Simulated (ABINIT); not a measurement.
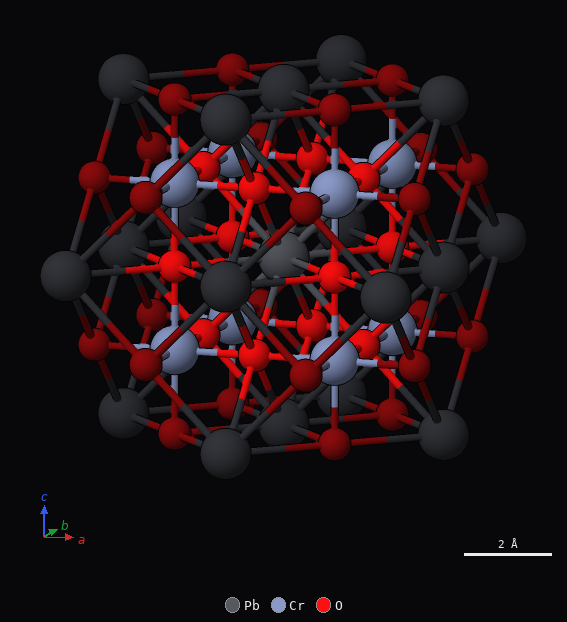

The input geometry (ball-and-stick view of the cell of the calculation, seen slightly off an axis; neighbours outside the cell are drawn fainter). An atom can appear more than once, as a periodic image.

**Optical-spectrum calculation of CrPbO$_{3}$ (part 1 of 2)**

- system: CrPbO$_{3}$ (Pm-3m, 5 atoms in the cell)
- method: Kohn-Sham DFT of a periodic cell, LDA, PseudoDojo NC SR LDA v0.4.1 standard, spin-polarised (ABINIT 10.8.3)

The structure derives from a Materials Project entry.

## What the program printed
```
.Version 10.8.3 of ABINIT
 DATASET    1 : space group Pm -3 m (#221); Bravais cP (primitive cubic)
================================================================================
 Values of the parameters that define the memory need for DATASET  1.
     intxc =       0    ionmov =       0      iscf =       7    lmnmax =       6
     lnmax =       6     mgfft =      45  mpssoang =       3    mqgrid =    3001
     natom =       5  nloc_mem =       1    nspden =       2   nspinor =       1
    nsppol =       2      nsym =      48    n1xccc =    2501    ntypat =       3
    occopt =       3   xclevel =       1
       mpw =        4916          nfft =       91125          nkpt =          20
================================================================================
================================================================================

 DATASET    2 : space group Pm -3 m (#221); Bravais cP (primitive cubic)
================================================================================
 Values of the parameters that define the memory need for DATASET  2.
     intxc =       0    ionmov =       0      iscf =      -3    lmnmax =       6
     lnmax =       6     mgfft =      45  mpssoang =       3    mqgrid =    3001
     natom =       5  nloc_mem =       1    nspden =       2   nspinor =       1
    nsppol =       2      nsym =      48    n1xccc =    2501    ntypat =       3
    occopt =       3   xclevel =       1
       mpw =        4916          nfft =       91125          nkpt =          20
================================================================================
================================================================================

 DATASET    3 : space group Pm -3 m (#221); Bravais cP (primitive cubic)
================================================================================
 Values of the parameters that define the memory need for DATASET  3.
     intxc =       0    ionmov =       0      iscf =       7    lmnmax =       6
     lnmax =       6     mgfft =      45  mpssoang =       3    mqgrid =    3001
     natom =       5  nloc_mem =       1    nspden =       2   nspinor =       1
    nsppol =       2      nsym =      48    n1xccc =    2501    ntypat =       3
    occopt =       3   xclevel =       1
       mpw =        4916          nfft =       91125          nkpt =          20
================================================================================
================================================================================

--------------------------------------------------------------------------------
------------- Echo of variables that govern the present computation ------------
--------------------------------------------------------------------------------
 -outvars: echo values of preprocessed input variables --------
            acell      1.8897261259E+00  1.8897261259E+00  1.8897261259E+00 Bohr
              amu      2.07200000E+02  5.19961000E+01  1.59994000E+01
             ecut      4.00000000E+01 Hartree
           getden1          0
           getden2          1
           getden3          0
           getwfk1          0
           getwfk2          0
           getwfk3          2
             iscf1          7
             iscf2         -3
             iscf3          7
              ixc           7
           jdtset        1    2    3
         kptrlatt        8    0    0      0    8    0      0    0    8
          kptrlen      5.92173196E+01
            natom           5
            nband1         29
            nband2         39
            nband3         35
           nbdbuf1          0
           nbdbuf2          4
           nbdbuf3          0
           ndtset           3
            ngfft          45      45      45
             nkpt          20
           nspden           2
           nsppol           2
            nstep1         80
            nstep2        120
            nstep3         80
             nsym          48
           ntypat           3
           occopt           3
        optdriver1          0
        optdriver2          0
        optdriver3          8
           prtden1          1
           prtden2          0
           prtden3          1
        prtebands           0
           prteig           0
           prtevk1          0
           prtevk2          0
           prtevk3          1
            prtwf1          0
            prtwf2          1
            prtwf3          1
            rprim      3.9170570000E+00  0.0000000000E+00  0.0000000000E+00
                       0.0000000000E+00  3.9170570000E+00  0.0000000000E+00
                       0.0000000000E+00  0.0000000000E+00  3.9170570000E+00
           shiftk      5.00000000E-01  5.00000000E-01  5.00000000E-01
          spgroup         221
           spinat      0.0000000000E+00  0.0000000000E+00  0.0000000000E+00
                       0.0000000000E+00  0.0000000000E+00  3.0000000000E+00
                       0.0000000000E+00  0.0000000000E+00  0.0000000000E+00
                       0.0000000000E+00  0.0000000000E+00  0.0000000000E+00
                       0.0000000000E+00  0.0000000000E+00  0.0000000000E+00
           tolvrs1     1.00000000E-12
           tolvrs2     0.00000000E+00
           tolvrs3     0.00000000E+00
           tolwfr1     0.00000000E+00
           tolwfr2     1.00000000E-12
           tolwfr3     0.00000000E+00
           tsmear      1.83746611E-03 Hartree
            typat      1  2  3  3  3
         wfk_task1          0
         wfk_task2          0
         wfk_task3          7
           xangst      1.9585285000E+00  1.9585285000E+00  1.9585285000E+00
                       0.0000000000E+00  0.0000000000E+00  0.0000000000E+00
                       1.9585285000E+00  0.0000000000E+00  0.0000000000E+00
                       0.0000000000E+00  1.9585285000E+00  0.0000000000E+00
                       0.0000000000E+00  0.0000000000E+00  1.9585285000E+00
            xcart      3.7010824748E+00  3.7010824748E+00  3.7010824748E+00
                       0.0000000000E+00  0.0000000000E+00  0.0000000000E+00
                       3.7010824748E+00  0.0000000000E+00  0.0000000000E+00
                       0.0000000000E+00  3.7010824748E+00  0.0000000000E+00
                       0.0000000000E+00  0.0000000000E+00  3.7010824748E+00
             xred      5.0000000000E-01  5.0000000000E-01  5.0000000000E-01
                       0.0000000000E+00  0.0000000000E+00  0.0000000000E+00
                       5.0000000000E-01  0.0000000000E+00  0.0000000000E+00
                       0.0000000000E+00  5.0000000000E-01  0.0000000000E+00
                       0.0000000000E+00  0.0000000000E+00  5.0000000000E-01
            znucl       82.00000   24.00000    8.00000

================================================================================

 chkinp: Checking input parameters for consistency, jdtset=   1.

 chkinp: Checking input parameters for consistency, jdtset=   2.

 chkinp: Checking input parameters for consistency, jdtset=   3.

================================================================================
== DATASET  1 ==================================================================

--- !DatasetInfo
iteration_state: {dtset: 1, }
dimensions: {natom: 5, nkpt: 20, mband: 29, nsppol: 2, nspinor: 1, nspden: 2, mpw: 4916, }
cutoff_energies: {ecut:  40.0, pawecutdg:  -1.0, }
electrons: {nelect:   4.60000000E+01, charge:   0.00000000E+00, occopt:   3.00000000E+00, tsmear:   1.83746611E-03, }
meta: {optdriver: 0, ionmov: 0, optcell: 0, iscf: 7, paral_kgb: 0, }
...

 Exchange-correlation functional for the present dataset will be:
  LDA: Perdew-Wang 92 LSD fit to Ceperley-Alder data - ixc=7
  J.P.Perdew and Y.Wang, PRB 45, 13244 (1992)

 Real(R)+Recip(G) space primitive vectors, cartesian coordinates (Bohr,Bohr^-1):
 R(1)=  7.4021649  0.0000000  0.0000000  G(1)=  0.1350956  0.0000000  0.0000000
 R(2)=  0.0000000  7.4021649  0.0000000  G(2)=  0.0000000  0.1350956  0.0000000
 R(3)=  0.0000000  0.0000000  7.4021649  G(3)=  0.0000000  0.0000000  0.1350956
 Unit cell volume ucvol=  4.0557976E+02 bohr^3
 Angles (23,13,12)=  9.00000000E+01  9.00000000E+01  9.00000000E+01 degrees

 getcut: wavevector=  0.0000  0.0000  0.0000  ngfft=  45  45  45
         ecut(hartree)=     40.000   => boxcut(ratio)=   2.08785

--- Pseudopotential description ------------------------------------------------
- pspini: atom type   1  psp file is ./Pb.upf
  82.00000  14.00000  180309                  znucl, zion, pspdat
12 -1012 2 -1 1638                            pspcod,pspxc,lmax,lloc,mmax
     nproj     2     2     2

- pspini: atom type   2  psp file is ./Cr.upf
  24.00000  14.00000  180309                  znucl, zion, pspdat
12 -1012 2 -1 1600                            pspcod,pspxc,lmax,lloc,mmax
     nproj     2     2     2

- pspini: atom type   3  psp file is ./O.upf
   8.00000   6.00000  201201                  znucl, zion, pspdat
12 -1012 2 -1 926                             pspcod,pspxc,lmax,lloc,mmax
     nproj     2     2     1

   3.69407496E+03                                ecore*ucvol(ha*bohr**3)
--------------------------------------------------------------------------------

================================================================================

--- !BeginCycle
iteration_state: {dtset: 1, }
solver: {iscf: 7, nstep: 80, nline: 4, wfoptalg: 0, }
tolerances: {tolvrs: 1.00E-12, }
...

     iter   Etot(hartree)      deltaE(h)  residm     vres2   difmagsph maxmagsph
 ETOT  1  -206.66608984104    -2.067E+02 1.810E-01 1.489E+04 7.261E-01 7.261E-01
 ETOT  2  -190.64727203219     1.602E+01 2.955E-01 1.504E+05 6.676E-01 5.859E-02
 ETOT  3  -208.73014762595    -1.808E+01 1.351E-01 1.592E+02 1.216E+00 1.275E+00
 ETOT  4  -208.75601545859    -2.587E-02 3.565E-01 7.222E+01 1.280E-01 1.403E+00
 ETOT  5  -208.75045564989     5.560E-03 1.268E-02 8.313E+01 3.950E-01 1.798E+00
 ETOT  6  -208.76270145509    -1.225E-02 2.787E-03 5.496E+00 1.298E-02 1.785E+00
 ETOT  7  -208.76355793750    -8.565E-04 2.956E-03 1.568E-01 3.673E-02 1.822E+00
 ETOT  8  -208.76361434015    -5.640E-05 1.899E-03 2.650E-01 2.187E-02 1.844E+00
 ETOT  9  -208.76363186611    -1.753E-05 1.238E-03 5.175E-02 1.208E-02 1.856E+00
 ETOT 10  -208.76364028772    -8.422E-06 1.130E-03 1.391E-02 7.724E-03 1.863E+00
 ETOT 11  -208.76364216246    -1.875E-06 1.740E-03 6.005E-05 2.093E-03 1.865E+00
 ETOT 12  -208.76364217417    -1.171E-08 6.956E-04 2.950E-06 3.024E-04 1.866E+00
 ETOT 13  -208.76364217483    -6.605E-10 3.180E-03 7.790E-08 9.712E-05 1.866E+00
 ETOT 14  -208.76364217484    -1.310E-11 7.289E-04 7.430E-09 2.497E-06 1.866E+00
 ETOT 15  -208.76364217484    -2.700E-12 2.945E-03 7.196E-10 1.137E-06 1.866E+00
 ETOT 16  -208.76364217485    -8.271E-12 6.436E-04 1.308E-10 4.862E-07 1.866E+00
 ETOT 17  -208.76364217484     7.873E-12 1.854E-03 9.436E-12 1.815E-07 1.866E+00
 ETOT 18  -208.76364217485    -5.514E-12 4.595E-04 1.417E-13 3.403E-08 1.866E+00

 At SCF step   18       vres2   =  1.42E-13 < tolvrs=  1.00E-12 =>converged.

 Cartesian components of stress tensor (hartree/bohr^3)
  sigma(1 1)=  6.07891959E-04  sigma(3 2)=  0.00000000E+00
  sigma(2 2)=  6.07891959E-04  sigma(3 1)=  0.00000000E+00
  sigma(3 3)=  6.07891959E-04  sigma(2 1)=  0.00000000E+00

--- !ResultsGS
iteration_state: {dtset: 1, }
comment   : Summary of ground state results
lattice_vectors:
- [  7.4021649,   0.0000000,   0.0000000, ]
- [  0.0000000,   7.4021649,   0.0000000, ]
- [  0.0000000,   0.0000000,   7.4021649, ]
lattice_lengths: [   7.40216,    7.40216,    7.40216, ]
lattice_angles: [ 90.000,  90.000,  90.000, ] # degrees, (23, 13, 12)
lattice_volume:   4.0557976E+02
convergence: {deltae: -5.514E-12, res2:  1.417E-13, residm:  4.595E-04, diffor: null, }
etotal    :  -2.08763642E+02
entropy   :   0.00000000E+00
fermie    :   2.22750277E-01
cartesian_stress_tensor: # hartree/bohr^3
- [  6.07891959E-04,   0.00000000E+00,   0.00000000E+00, ]
- [  0.00000000E+00,   6.07891959E-04,   0.00000000E+00, ]
- [  0.00000000E+00,   0.00000000E+00,   6.07891959E-04, ]
pressure_GPa:  -1.7885E+01
xred      :
- [  5.0000E-01,   5.0000E-01,   5.0000E-01, Pb]
- [  0.0000E+00,   0.0000E+00,   0.0000E+00, Cr]
- [  5.0000E-01,   0.0000E+00,   0.0000E+00,  O]
- [  0.0000E+00,   5.0000E-01,   0.0000E+00,  O]
- [  0.0000E+00,   0.0000E+00,   5.0000E-01,  O]
cartesian_forces: # hartree/bohr
- [ -0.00000000E+00,  -0.00000000E+00,  -0.00000000E+00, ]
- [ -0.00000000E+00,  -0.00000000E+00,  -0.00000000E+00, ]
- [ -0.00000000E+00,  -0.00000000E+00,  -0.00000000E+00, ]
- [ -0.00000000E+00,  -0.00000000E+00,  -0.00000000E+00, ]
- [ -0.00000000E+00,  -0.00000000E+00,  -0.00000000E+00, ]
force_length_stats: {min:   0.00000000E+00, max:   0.00000000E+00, mean:   0.00000000E+00, }
...

 Integrated electronic and magnetization densities in atomic spheres:
 ------------------------------------------------------------------------------------------------------------
 Radius=ratsph(iatom), smearing ratsm=  0.0000. Diff(up-dn)=approximate z local magnetic moment.
    Atom    Radius    up_density   dn_density  Total(up+dn)  Diff(up-dn)
    1 Pb   2.00000     5.022672     5.029260     10.051932    -0.006589
    2 Cr   2.00000     6.758004     4.892303     11.650307     1.865701
    3  O   2.00000     3.054034     3.063230      6.117264    -0.009196
    4  O   2.00000     3.054034     3.063230      6.117264    -0.009196
    5  O   2.00000     3.054034     3.063230      6.117264    -0.009196
 ------------------------------------------------------------------------------------------------------------
  Sum:                20.942777    19.111253     40.054030     1.831523
 Total magnetization (from the atomic spheres):                1.831523
 Total magnetization (exact up - dn):                          1.999968

================================================================================

 ----iterations are completed or convergence reached----

 Mean square residual over all n,k,spin=   12.848E-07; max=  45.953E-05
 reduced coordinates (array xred) for    5 atoms
       0.500000000000      0.500000000000      0.500000000000
       0.000000000000      0.000000000000      0.000000000000
       0.500000000000      0.000000000000      0.000000000000
       0.000000000000      0.500000000000      0.000000000000
       0.000000000000      0.000000000000      0.500000000000
 rms dE/dt=  0.0000E+00; max dE/dt=  0.0000E+00; dE/dt below (all hartree)
    1       0.000000000000      0.000000000000      0.000000000000
    2       0.000000000000      0.000000000000      0.000000000000
    3       0.000000000000      0.000000000000      0.000000000000
    4       0.000000000000      0.000000000000      0.000000000000
    5       0.000000000000      0.000000000000      0.000000000000

 cartesian coordinates (angstrom) at end:
    1      1.95852850000000     1.95852850000000     1.95852850000000
    2      0.00000000000000     0.00000000000000     0.00000000000000
    3      1.95852850000000     0.00000000000000     0.00000000000000
    4      0.00000000000000     1.95852850000000     0.00000000000000
    5      0.00000000000000     0.00000000000000     1.95852850000000

 cartesian forces (hartree/bohr) at end:
    1     -0.00000000000000    -0.00000000000000    -0.00000000000000
    2     -0.00000000000000    -0.00000000000000    -0.00000000000000
    3     -0.00000000000000    -0.00000000000000    -0.00000000000000
    4     -0.00000000000000    -0.00000000000000    -0.00000000000000
    5     -0.00000000000000    -0.00000000000000    -0.00000000000000
 frms,max,avg= 0.0000000E+00 0.0000000E+00   0.000E+00  0.000E+00  0.000E+00 h/b
```

Time and hardware: the ABINIT run behind this (5 atoms in its input) took 2.2 min on 4 MPI ranks of AMD EPYC 9R45 (Zen 5). The host was shared with other jobs, which can slow a run.
